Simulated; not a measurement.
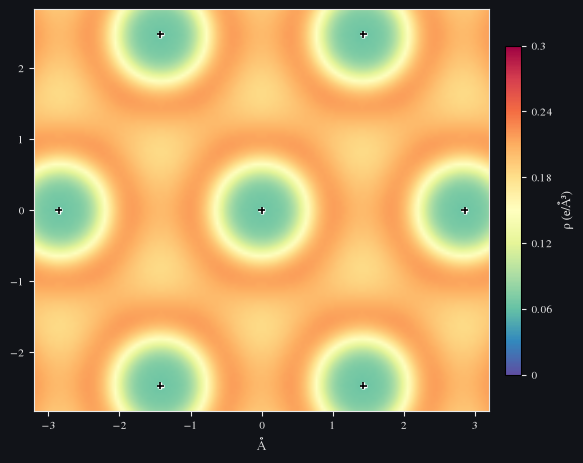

The valence electron density on a plane through atoms (crosses mark nuclei in the plane).

The calculation used an electronic-structure code, DFT PBE, scalar-relativistic, plane waves, PAW.

Candidates:
A. Al, a = 4.04 Å, b = 4.04 Å, c = 4.04 Å, α = 90.00°, β = 90.00°, γ = 90.00°. Space group Fm-3m; computed without spin polarisation.
B. SiC (slab), a = 6.19 Å, b = 6.19 Å, c = 29.18 Å, α = 90.00°, β = 90.00°, γ = 90.00°. Not relaxed (largest force component 0.8 eV/Å).
C. BiTe, a = 6.50 Å, b = 6.50 Å, c = 6.50 Å, α = 90.00°, β = 90.00°, γ = 90.00°. Space group Fm-3m; computed without spin polarisation.

### Which candidate gave the map?

Candidate A: Al on the (111) plane of the conventional cell, which holds Al. Al–Al (2.86 Å): ρ is about 0.2 e/Å³ halfway.

Run times: 3 timed runs behind this took 2.4 to 52 s of wall time each, on 2 to 4 threads of various AMD EPYC, Arm Neoverse and Intel Xeon processors. The hosts were shared with other jobs. The program was a development build.
